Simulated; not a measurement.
Given this structure:

```yaml
crystal:
  lattice:
    - [5.53286, 0.00000, 0.00000]
    - [0.00000, 5.53286, 0.00000]
    - [0.00000, 0.00000, 5.53286]
  atoms:
    - { symbol: Co, position: [0.00000, 0.00000, 0.00000] }
    - { symbol: Si, position: [0.25000, 0.75000, 0.75000] }
    - { symbol: Si, position: [0.25000, 0.25000, 0.75000] }
    - { symbol: Co, position: [0.00000, 0.50000, 0.50000] }
    - { symbol: Si, position: [0.25000, 0.25000, 0.25000] }
    - { symbol: Si, position: [0.25000, 0.75000, 0.25000] }
    - { symbol: Co, position: [0.50000, 0.00000, 0.50000] }
    - { symbol: Si, position: [0.75000, 0.75000, 0.25000] }
    - { symbol: Si, position: [0.75000, 0.25000, 0.25000] }
    - { symbol: Co, position: [0.50000, 0.50000, 0.00000] }
    - { symbol: Si, position: [0.75000, 0.25000, 0.75000] }
    - { symbol: Si, position: [0.75000, 0.75000, 0.75000] }
```

Work out the structure from the coordinates.

Formula: CoSi$_{2}$. The lattice is face-centred cubic and the space group Fm-3m (No. 225). In terms of structure types, this is fluorite (CaF₂ type). Atoms per cell: 12 (4 Co, 8 Si). Around each Co lie eight Si in a cubic arrangement at 2.40 Å. The coordination shell of Si holds four Co in a tetrahedral arrangement at 2.40 Å. The bonds build a three-dimensional framework.

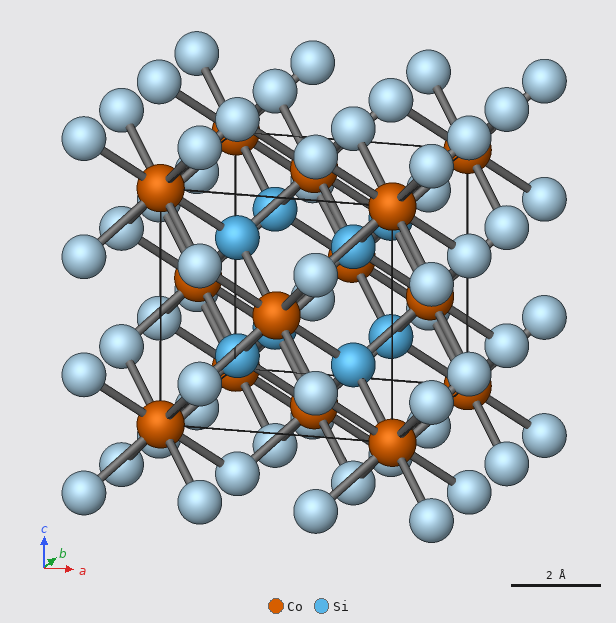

The crystal in a ball-and-stick representation, seen slightly off an axis. The conventional unit cell is drawn as a box. Atoms just outside the outline that bond to atoms inside are added, in fainter colours.

Source of the structure: a structure based on an entry of the Crystallography Open Database. The cell was then strained or its atoms displaced on purpose. It was run through an electronic-structure code as a DFT input.

At this level of theory the cell isn't at rest (stretched, at -14 GPa), so its distances can differ from those at equilibrium, the more so the softer the solid.

Timing: the PBE single point behind this (3 atoms in its input) took 3.3 s of wall time on one thread of Intel Xeon Platinum 8488C (Sapphire Rapids), with a peak memory of 0.43 GiB. Launch command: `dft run input.yaml --threads 1 --pin off --max-ram 2560MiB --backend cpu --events-out ev --progress --plain --runs-dir out`. The host was shared, and the program was a development build.
